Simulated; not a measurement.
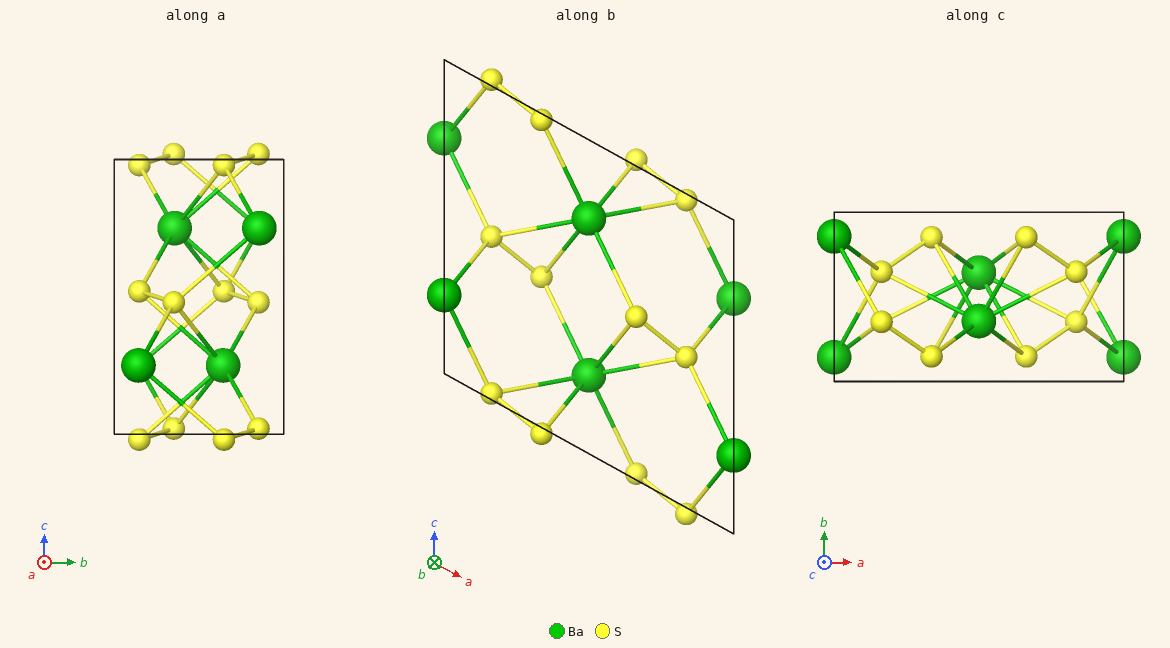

The figure gives a ball-and-stick picture of the atoms, viewed along the a axis, along the b axis and along the c axis. Thin lines show the conventional unit cell, with boundary atoms drawn in all their periodic places.

Cell constants: a = 9.63 Å, b = 4.93 Å, c = 9.13 Å, α = 90.00°, β = 118.98°, γ = 90.00°.

A stick is drawn for Ba–S up to 4.06 Å, S–S up to 2.44 Å (cut-off distances).

### What composition does the cell have?

BaS₂. The cell holds 4 Ba, 8 S, counting shared atoms by their share.

### Lattice type?

Base-centred monoclinic.

### Identify the space group.

C2/c (No. 15), with Ba on 4e and S on 8f.

### What kind of network do the bonds form?

With all bonds counted the structure is a three-dimensional framework. Leaving out the bonds to Ba, what remains is separate S2 groups.

It derives from a structure based on an entry of the Crystallography Open Database. The cell was then strained or its atoms displaced on purpose. A calculation with the program used it as input.

Run time: the HSE06 single point behind this (6 atoms in its input) needed 1.7 min on 4 threads of Arm Neoverse V1, with a peak memory of 2.7 GiB. Command: `dft run input.yaml --threads 4 --pin off --max-ram 4608MiB --backend cpu --events-out ev --progress --plain --runs-dir out`. The host was shared with other jobs. The program was a development build.
